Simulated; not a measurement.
Start from this file.

```yaml
crystal:
  lattice:
    - [3.10418, -0.02481, 0.02988]
    - [-1.57358, 2.72079, -0.00876]
    - [0.04782, 0.01142, 5.02561]
  atoms:
    - { symbol: Al, position: [0.34996, 0.67429, 0.98578] }
    - { symbol: Al, position: [0.67567, 0.34996, 0.50195] }
    - { symbol: N, position: [0.31215, 0.67574, 0.41327] }
    - { symbol: N, position: [0.60572, 0.34126, 0.86900] }
```

Before looking at a picture, describe the arrangement of atoms.

Formula: AlN. There is no symmetry operation other than the lattice translations (P1). It is a distorted form of a primitive hexagonal structure, space group P6_3mc (No. 186) within 0.60 Å: wurtzite. Counting shared atoms by their share gives 2 Al, 2 N, or 4 atoms.

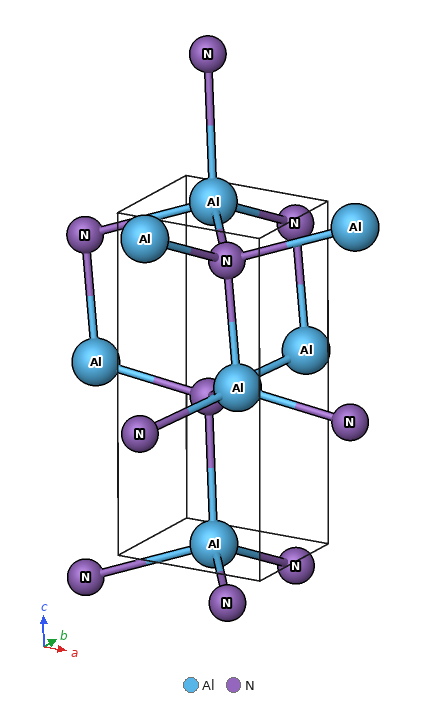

The crystal in a ball-and-stick representation, seen slightly off an axis. The edges of the unit cell are marked. Atoms just outside the outline that bond to atoms inside are added. Colours: aluminium blue, nitrogen purple.

The structure comes from a structure as deposited in the Crystallography Open Database. The cell was then strained or its atoms displaced on purpose. It was run through an electronic-structure code as a DFT input.

At this level of theory the run's own cell isn't at rest (compressed, at 9 GPa and force components up to 3.9 eV/Å), so its distances can differ from those at equilibrium, the more so the softer the solid.

The PBE single point behind this (4 atoms in its input) took 12 s of wall time on 2 threads of Arm Neoverse V2, with a peak memory of 0.53 GiB. Command: `dft run input.yaml --threads 2 --pin off --max-ram 5120MiB --backend cpu --events-out ev --progress --plain --runs-dir out`. The host was shared, and the program was a development build.
